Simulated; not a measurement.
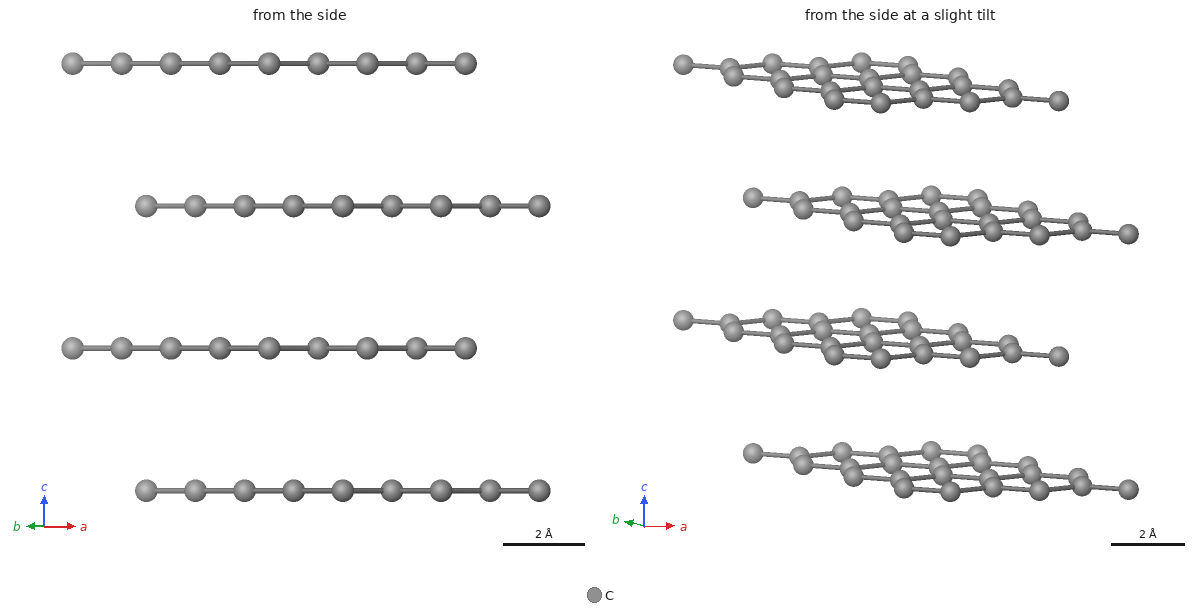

A ball-and-stick picture of a periodic slab, seen from the side and from the side at a slight tilt. The surface normal points up in side views; the vacuum is left out. 3×4 cells are drawn in the plane, with atoms at the edges repeated.

The cell holds 8 C.

Question: What is the thickness of the slab?

Answer: About 11 Å from the lowest to the highest atom.

Question: Write the layer sequence, upper face first.

Answer: Four planes: C / C / C / C.

The structure was taken from a structure listed in the Materials Project. The crystal was then opened or pressed together across a cut. It was run through an electronic-structure code as a DFT input.

Time and hardware: the r2SCAN single point behind this needed 1.9 min on 2 threads of Intel Xeon at 2.5 GHz (Skylake/Cascade Lake). Shared host; development build.
